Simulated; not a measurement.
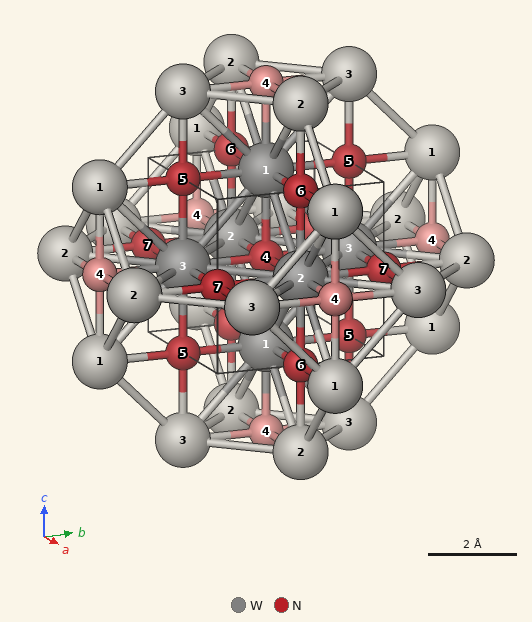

The structure (ball-and-stick view of the cell of the calculation, seen slightly off an axis; neighbours outside the cell are drawn fainter; atoms are numbered from 1 in the order of the input).

# W3N4: field-gradient calculation (part 1 of 2)

System: W3N4 (Pm-3m, 7 atoms in the cell).
Method: DFT, PBE, plane waves, PAW, spin-polarised.

The structure derives from an entry of the Crystallography Open Database. Some settings of this run were made unusual or wrong on purpose. Figures and captions count atoms from 1; the log counts them from 0 in places.

### What the program printed
```
W: output.efg is read without spin–orbit coupling, which moves field gradients at and beside such atoms by some per cent and up to a factor of two; PAW files take it under magnetization.noncollinear and magnetization.spin_orbit
Engine: dft, x86_64-unknown-linux-gnu
Pseudopotentials: kind: paw
Pseudopotential: W, paw, valence charge 14, recommended cutoff 420 eV (normal), W.paw
Pseudopotential: N, paw, valence charge 5, recommended cutoff 420 eV (normal), N.paw
Functional definition: PBE
  parameter kappa = 0.804
  parameter beta = 0.06672455060314922
  exchange = pbe_x(kappa = kappa, mu = beta*pi^2/3)
  correlation = pbe_c(beta = beta)
Crystal: 7 atoms, lattice volume = 70.036 Å³
Basis set: ecut = 420 eV, 1357 PW (Γ), exchange–correlation on 60×60×60 points (8 copies of the dense FFT grid, shifted against one another)
Bands: 41, of which v1, the nominal top of the filled ones, is band 31 counted from 1 (30 counted from 0)
Symmetry: 48 space group operations
Space group: Pm-3m (ITA 221), of the structure as read, at distance tolerance 4.1e-5 Å
Magnetic group: BNS 221.92 (UNI 1594), of the structure as read, at distance tolerance 4.1e-5 Å
k-points: 56 of 1331
Non-local potential: W, projectors of the file, l = 0: 3, l = 1: 2, l = 2: 2, l = 3: 1
Non-local potential: N, projectors of the file, l = 0: 2, l = 1: 2, l = 2: 1
PAW form: soft (Blöchl's): semilocal exchange-correlation on the pseudo side does not see the compensation charge
PAW one-centre angular grid: W, 590 points (default); XC on 64 Gauss nodes
PAW one-centre angular grid: N, 110 points (default); XC on 64 Gauss nodes
Initial density: superposition of atomic densities (chi_scale 0.1, normalization cell, long waves kept (reshape's long-wave potential 0.00 eV rms))
Starting moments: Σ|m| = 6 μB on 3 of 7 sites
Initial wavefunctions: pseudopotential atomic-orbital guess
Functional: x = pbe(κ = 0.804, μ = 0.2195149727645171), c = pbe(β = 0.06672455060314922)
SCF iter   1: F=—  HF=-32696.589460 eV  |F-HF|=—  |Δ(HF+E_count)|=         —  Δρ=1.10e-1 (↑1.10e-1 ↓8.08e-2)  dr2=2.08e1  dr2_m=1.88e0  M=0.548 μB ∫|m|=0.834 μB  β_m=0.30  ethr=3.10e-3  ⟨swp⟩=6.4  Hψ=18926  notcnv=0
Mixer restart at iter 1: flushing history
preconditioner: auto → Kerker (q_TF=auto, 2.673 Å⁻¹)  [metal: Δε(μ)=0.027 eV  Ē_g=11.651 eV  σ=0.050 eV  W_gap=0.13  n_scr=26 (ndim 8)  ℏωp=27.4 eV  f_vac=0.000  D(μ)=2.32/eV (n_scr^D=18)]
spin=Collinear: Kerker preconditioning applied to the charge; magnetization (m = ρ↑ − ρ↓) channel mixes plain (no charge-response kernel on spin).
SCF iter   2: F=—  HF=-32692.224262 eV  |F-HF|=—  |Δ(HF+E_count)|=    4.37e0  Δρ=6.79e-2 (↑6.79e-2 ↓4.62e-2)  dr2=6.09e0  dr2_m=9.84e-1  M=0.411 μB ∫|m|=0.666 μB  β_m=0.49  ethr=3.10e-3  ⟨swp⟩=2.9  Hψ=8879  notcnv=0  defer=223
SCF iter   3: F=—  HF=-32690.129235 eV  |F-HF|=—  |Δ(HF+E_count)|=    2.10e0  Δρ=1.83e-2 (↑1.81e-2 ↓1.83e-2)  dr2=1.91e-1  dr2_m=1.03e-1  M=0.147 μB ∫|m|=0.304 μB  β_m=0.74  ethr=3.10e-3  ⟨swp⟩=3.2  Hψ=9444  notcnv=0  defer=227
SCF iter   4: F=—  HF=-32690.452358 eV  |F-HF|=—  |Δ(HF+E_count)|=   3.23e-1  Δρ=3.47e-3 (↑2.31e-3 ↓3.47e-3)  dr2=2.17e-2  dr2_m=2.04e-3  M=0.024 μB ∫|m|=0.077 μB  β_m=0.87  ethr=3.08e-4  ⟨swp⟩=2.6  Hψ=8752  notcnv=0  defer=232
SCF iter   5: F=—  HF=-32690.451696 eV  |F-HF|=—  |Δ(HF+E_count)|=   6.62e-4  Δρ=1.33e-3 (↑1.33e-3 ↓9.59e-4)  dr2=5.47e-3  dr2_m=7.43e-5  M=0.003 μB ∫|m|=0.017 μB  β_m=0.93  ethr=3.50e-5  ⟨swp⟩=2.1  Hψ=6571  notcnv=0  defer=232
SCF iter   6: F=—  HF=-32690.452915 eV  |F-HF|=—  |Δ(HF+E_count)|=   1.22e-3  Δρ=5.57e-4 (↑5.45e-4 ↓5.57e-4)  dr2=1.51e-3  dr2_m=2.66e-6  M=-0.001 μB ∫|m|=0.002 μB  β_m=0.92  ethr=8.83e-6  ⟨swp⟩=2.0  Hψ=6555  notcnv=0  defer=232
SCF iter   7: F=—  HF=-32690.453076 eV  |F-HF|=—  |Δ(HF+E_count)|=   1.60e-4  Δρ=2.85e-4 (↑2.85e-4 ↓1.96e-4)  dr2=1.88e-4  dr2_m=4.41e-6  M=-0.001 μB ∫|m|=0.004 μB  β_m=0.96  ethr=2.44e-6  ⟨swp⟩=2.0  Hψ=6560  notcnv=0  defer=232
SCF iter   8: F=—  HF=-32690.453192 eV  |F-HF|=—  |Δ(HF+E_count)|=   1.17e-4  Δρ=7.14e-5 (↑7.14e-5 ↓4.30e-5)  dr2=6.54e-6  dr2_m=9.46e-7  M=-0.000 μB ∫|m|=0.002 μB  β_m=0.98  ethr=3.04e-7  ⟨swp⟩=2.0  Hψ=6726  notcnv=0  defer=232
SCF iter   9: F=—  HF=-32690.454762 eV  |F-HF|=—  |Δ(HF+E_count)|=   1.57e-3  Δρ=2.46e-5 (↑2.00e-5 ↓2.46e-5)  dr2=1.26e-6  dr2_m=1.63e-8  M=-0.000 μB ∫|m|=0.000 μB  β_m=0.99  ethr=1.05e-8  ⟨swp⟩=3.0  Hψ=8960  notcnv=0  defer=232
SCF iter  10: F=—  HF=-32690.454762 eV  |F-HF|=—  |Δ(HF+E_count)|=   1.81e-7  Δρ=2.63e-6 (↑2.34e-6 ↓2.63e-6)  dr2=1.12e-8  dr2_m=2.85e-10  M=-0.000 μB ∫|m|=0.000 μB  β_m=0.97  ethr=2.03e-9  ⟨swp⟩=2.0  Hψ=6751  notcnv=0  defer=232
SCF iter  11: F=—  HF=-32690.454762 eV  |F-HF|=—  |Δ(HF+E_count)|=   1.26e-8  Δρ=7.51e-7 (↑6.95e-7 ↓7.51e-7)  dr2=1.13e-9  dr2_m=2.47e-11  M=-0.000 μB ∫|m|=0.000 μB  β_m=0.98  ethr=1.81e-11  ⟨swp⟩=2.2  Hψ=7085  notcnv=0  defer=232
SCF iter  12: F=—  HF=-32690.454762 eV  |F-HF|=—  |Δ(HF+E_count)|=   1.50e-9  Δρ=9.41e-8 (↑8.77e-8 ↓9.41e-8)  dr2=2.84e-11  dr2_m=2.24e-13  M=-0.000 μB ∫|m|=0.000 μB  β_m=0.99  ethr=1.82e-12  ⟨swp⟩=2.7  Hψ=7539  notcnv=0  defer=232
SCF iter  13: F=—  HF=-32690.454762 eV  |F-HF|=—  |Δ(HF+E_count)|=  4.73e-11  Δρ=2.95e-8 (↑2.95e-8 ↓2.02e-8)  dr2=1.76e-12  dr2_m=3.06e-14  M=-0.000 μB ∫|m|=0.000 μB  β_m=1.00  ethr=4.57e-14 (applied; sched 1.00e-12)  ⟨swp⟩=2.5  Hψ=7973  notcnv=0  defer=232
SCF iter  14: F=—  HF=-32690.454762 eV  |F-HF|=—  |Δ(HF+E_count)|=  3.64e-11  Δρ=6.31e-9 (↑5.31e-9 ↓6.31e-9)  dr2=4.88e-14  dr2_m=1.94e-15  M=-0.000 μB ∫|m|=0.000 μB  β_m=1.00  ethr=2.84e-15 (applied; sched 1.00e-12)  ⟨swp⟩=2.2  Hψ=7162  notcnv=0  defer=232
SCF iter  15: F=—  HF=-32690.454762 eV  |F-HF|=—  |Δ(HF+E_count)|=  1.82e-11  Δρ=1.22e-9 (↑1.06e-9 ↓1.22e-9)  dr2=1.94e-15  dr2_m=2.09e-16  M=-0.000 μB ∫|m|=0.000 μB  β_m=1.00  ethr=7.87e-17 (applied; sched 1.00e-12)  ⟨swp⟩=2.9  Hψ=7982  notcnv=0  defer=232
SCF iter  16: F=—  HF=-32690.454762 eV  |F-HF|=—  |Δ(HF+E_count)|=   4.07e-9  Δρ=2.39e-8 (↑2.37e-8 ↓2.39e-8)  dr2=8.24e-13  dr2_m=3.07e-16  M=-0.000 μB ∫|m|=0.000 μB  β_m=1.00  ethr=3.13e-18 (applied; sched 1.00e-12)  ⟨swp⟩=5.3  Hψ=17020  notcnv=0  defer=232
SCF iter  17: F=—  HF=-32690.454762 eV  |F-HF|=—  |Δ(HF+E_count)|=    0.00e0  Δρ=2.29e-8 (↑2.27e-8 ↓2.29e-8)  dr2=7.57e-13  dr2_m=2.68e-16  M=0.000 μB ∫|m|=0.000 μB  β_m=0.69  ethr=1.33e-15 (applied; sched 1.00e-12)  ⟨swp⟩=1.0  Hψ=4592  notcnv=0  defer=232
SCF iter  18: F=—  HF=-32690.454762 eV  |F-HF|=—  |Δ(HF+E_count)|=  2.55e-11  Δρ=2.17e-8 (↑2.16e-8 ↓2.17e-8)  dr2=6.84e-13  dr2_m=2.32e-16  M=0.000 μB ∫|m|=0.000 μB  β_m=0.50  ethr=1.22e-15 (applied; sched 1.00e-12)  ⟨swp⟩=1.0  Hψ=4592  notcnv=0  defer=232
SCF iter  19: F=—  HF=-32690.454762 eV  |F-HF|=—  |Δ(HF+E_count)|=    0.00e0  Δρ=2.96e-8 (↑2.92e-8 ↓2.96e-8)  dr2=1.25e-12  dr2_m=5.13e-16  M=-0.000 μB ∫|m|=0.000 μB  β_m=0.32  ethr=1.10e-15 (applied; sched 1.00e-12)  ⟨swp⟩=1.0  Hψ=4592  notcnv=0  defer=232
SCF iter  20: F=—  HF=-32690.454762 eV  |F-HF|=—  |Δ(HF+E_count)|=  3.64e-11  Δρ=1.75e-8 (↑1.74e-8 ↓1.75e-8)  dr2=4.38e-13  dr2_m=1.51e-16  M=0.000 μB ∫|m|=0.000 μB  β_m=0.28  ethr=2.02e-15 (applied; sched 1.00e-12)  ⟨swp⟩=1.4  Hψ=4694  notcnv=0  defer=232
SCF iter  21: F=—  HF=-32690.454762 eV  |F-HF|=—  |Δ(HF+E_count)|=  1.09e-11  Δρ=8.43e-9 (↑8.40e-9 ↓8.43e-9)  dr2=1.08e-13  dr2_m=4.22e-17  M=-0.000 μB ∫|m|=0.000 μB  β_m=0.64  ethr=7.07e-16 (applied; sched 1.00e-12)  ⟨swp⟩=1.8  Hψ=4847  notcnv=0  defer=232
SCF iter  22: F=—  HF=-32690.454762 eV  |F-HF|=—  |Δ(HF+E_count)|=  7.28e-12  Δρ=4.61e-9 (↑4.56e-9 ↓4.61e-9)  dr2=2.86e-14  dr2_m=1.52e-17  M=-0.000 μB ∫|m|=0.000 μB  β_m=0.82  ethr=1.75e-16 (applied; sched 1.00e-12)  ⟨swp⟩=1.9  Hψ=5321  notcnv=0  defer=232
SCF iter  23: F=—  HF=-32690.454762 eV  |F-HF|=—  |Δ(HF+E_count)|=  3.64e-12  Δρ=1.15e-8 (↑1.14e-8 ↓1.15e-8)  dr2=1.94e-13  dr2_m=6.75e-17  M=-0.000 μB ∫|m|=0.000 μB  β_m=0.53  ethr=4.61e-17 (applied; sched 1.00e-12)  ⟨swp⟩=3.3  Hψ=9889  notcnv=0  defer=232  recentre
SCF iter  24: F=—  HF=-32690.454762 eV  |F-HF|=—  |Δ(HF+E_count)|=  1.09e-11  Δρ=1.47e-10 (↑1.42e-10 ↓1.47e-10)  dr2=3.33e-17  dr2_m=4.47e-19  M=0.000 μB ∫|m|=0.000 μB  β_m=0.76  ethr=1.00e-12  ⟨swp⟩=10.4  Hψ=19273  notcnv=0
SCF iter  25: F=-32690.454762 eV  HF=-32690.454762 eV  |F-HF|=1.46e-11  |Δ(HF+E_count)|=    0.00e0  Δρ=7.06e-11 (↑7.06e-11 ↓5.33e-11)  dr2=1.29e-17  dr2_m=1.27e-19  M=0.000 μB ∫|m|=0.000 μB  ethr=1.00e-12  ⟨swp⟩=1.0  Hψ=10450  notcnv=0
SCF 1 converged in 25 iterations: F = -32690.454762 eV  dr2 = 1.29e-17
  greatest PAW one-centre occupation: 1.000 electrons in one spin orbital (limit 2), on the W atom at site 0 (counted from 0), in its partial waves of l = 0
```

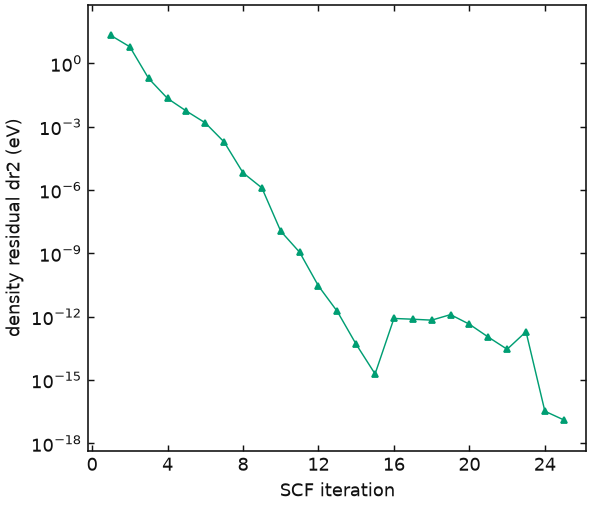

Convergence of the self-consistent field: density residual dr2 against the SCF iteration. The residual falls unevenly and jumps up by a factor of two or more 2 times on the way down.

Time and hardware: the run behind this (7 atoms in its input) took 34 s (wall time) on one thread of Intel Xeon Platinum 8488C (Sapphire Rapids), with a peak memory of 0.62 GiB. Launch command: `dft run input.yaml --threads 1 --pin off --max-ram 3072MiB --backend cpu --events-out ev --progress --plain --runs-dir out`. The host was shared, and the program was a development build.
